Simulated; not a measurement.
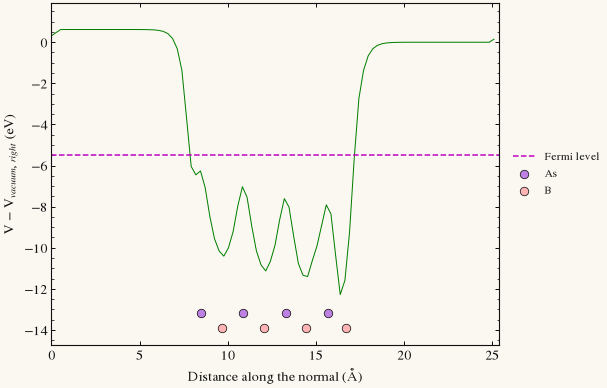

Plane-averaged electrostatic potential energy of an electron across the slab; circles at the bottom mark the heights of the atoms (positions after relaxation).

System: a (100) slab cut from BAs (F-43m), ended by B above and As below, 8 atoms in the cell. Starting structure of the relaxation:

```yaml
crystal:
  lattice:
    - [3.38268, 0.00000, 0.00000]
    - [0.00000, 3.38268, 0.00000]
    - [0.00000, 0.00000, 25.37171]
  atoms:
    - { symbol: As, position: [0.00000, 0.50000, 0.33502] }
    - { symbol: B, position: [0.50000, 0.50000, 0.38216] }
    - { symbol: As, position: [0.50000, 0.00000, 0.42929] }
    - { symbol: B, position: [0.00000, 0.00000, 0.47643] }
    - { symbol: As, position: [0.00000, 0.50000, 0.52357] }
    - { symbol: B, position: [0.50000, 0.50000, 0.57071] }
    - { symbol: As, position: [0.50000, 0.00000, 0.61784] }
    - { symbol: B, position: [0.00000, 0.00000, 0.66498] }
```

Level of theory: DFT r2SCAN, scalar-relativistic, plane waves, PAW, no spin polarisation, 8×8×1 k mesh.

Question: Read off the work function of each face.

Answer: The work function is 5.48 eV at the right face and 6.10 eV at the left.

Question: How thick are slab and vacuum?

Answer: The outermost atoms are 8.2 Å apart, which leaves 17.2 Å of vacuum in a cell 25.4 Å high.

Question: Do the two faces differ, and what does that say about the slab's dipole?

Answer: The vacuum level is 0.62 eV higher at the left than at the right, so the slab carries a dipole along its normal; the ramp in the vacuum, at or near the edge of the plot, is the dipole correction that keeps each side flat.

The run may have settled in a state above the lowest, so this need not be the ground state.

Timing: a run of the r2SCAN relaxation behind this (8 atoms in its input) took 67 s of wall time on 2 threads of AMD EPYC 9R45 (Zen 5), with a peak memory of 1.2 GiB. Launch command: `dft run input.yaml --threads 2 --pin off --max-ram 5120MiB --backend cpu --events-out ev --progress --plain --runs-dir out`. The host was shared, and the program was a development build.
